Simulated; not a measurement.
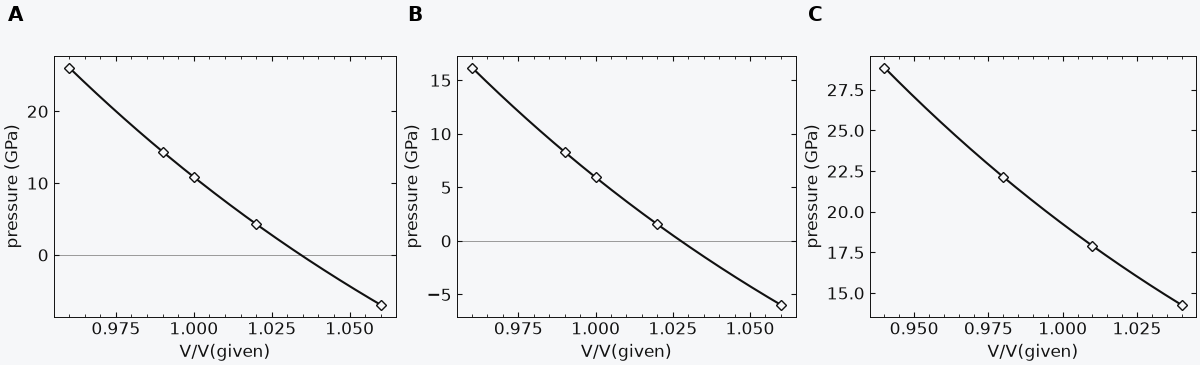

Each panel shows the pressure against V/V(given) for one of these solids: Sb, I4/mmm (No. 139), 22.5 Å³/atom; SiO₂, P4_2/mnm (No. 136), 7.8 Å³/atom; TiO₂, I4_1/amd (No. 141), 11.4 Å³/atom.

Computed with an electronic-structure code: periodic Kohn-Sham DFT of a crystal at fixed atoms, scaled to the stated factor times the given cell; pressure positive in compression, energy less spherical unpolarised free atoms. Level: PBE.

Match the panels to the solids.

A is SiO₂ (pressure from −7.0 GPa to 26.1 GPa); B is TiO₂ (pressure from −6.0 GPa to 16.2 GPa); C is Sb (pressure from 14.3 GPa to 28.9 GPa).

For Sb, limits of the calculation: field gradient without spin-orbit coupling on heavy atoms; no gap: field gradients move with the k mesh; no spin-orbit coupling on heavy atoms; the volumes run don't bracket the minimum of the energy, so any equilibrium value is extrapolated; the atomic fractions, and in a volume scan the shape, are frozen while scaling, which makes layered, chain and framework solids too stiff.

For SiO₂, limits of the calculation: the atomic fractions, and in a volume scan the shape, are frozen while scaling, which makes layered, chain and framework solids too stiff.

For TiO₂, limits of the calculation: the atomic fractions, and in a volume scan the shape, are frozen while scaling, which makes layered, chain and framework solids too stiff.

Time and hardware: 14 timed runs behind this took 1.8 to 39 s of wall time each (median 11 s), on 1 to 2 threads of various Arm Neoverse and Intel Xeon processors. Launch command of the longest: `dft run input.yaml --threads 2 --pin off --max-ram 6144MiB --backend cpu --events-out ev --progress --plain --runs-dir out`. The hosts were shared with other jobs. The program was a development build.
